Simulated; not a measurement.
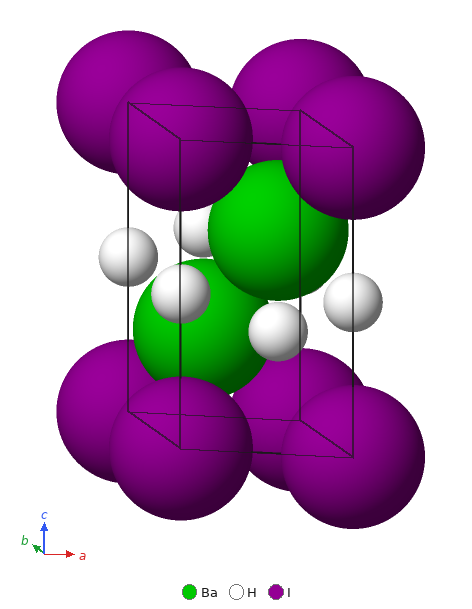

View slightly off an axis, drawn as a space-filling model. The conventional unit cell is drawn as a box.

Ba2H3I, space group P-3m1 (No. 164), a = 4.510 Å, b = 4.510 Å, c = 8.100 Å, α = 90.00°, β = 90.00°, γ = 120.00°. Origin of the cell: a structure listed in the Materials Project. Earlier steps of the study, as a rule a relaxation of our own, may have changed the cell and positions, so they can lie some per cent off the listed ones. It went into a calculation with the program.

This one geometry was computed with an electronic-structure code (DFT, plane waves, PAW) at three levels of theory: HSE06, PBE and r2SCAN. It was relaxed beforehand with r2SCAN.

How does the band gap change with the level of theory?

PBE: a gap of 2.33 eV, indirect; r2SCAN: a gap of 2.75 eV, indirect; HSE06: a gap of 3.15 eV, indirect.

Collect the results in a table.

| level | cutoff (eV) | k-mesh of the run's cell | gap (eV) | pressure (GPa) |
| --- | --- | --- | --- | --- |
| HSE06 | 420 | 6×6×2 | 3.15 | -0.1 |
| PBE | 420 | 6×6×4 | 2.33 | 0.1 |
| r2SCAN | 500 | 6×6×4 | 2.75 | 0.0 |

Gaps are taken on the k-mesh, the band path or extra points of each run.

Wall times with 6 atoms in the input: PBE single point, 2.2 s; r2SCAN single point, 4.7 s; HSE06 single point, 84 s. They ran on 4 threads of Arm Neoverse V1. Each time covers all that its run computed. The hosts were shared, so the times are rough. The program was a development build.
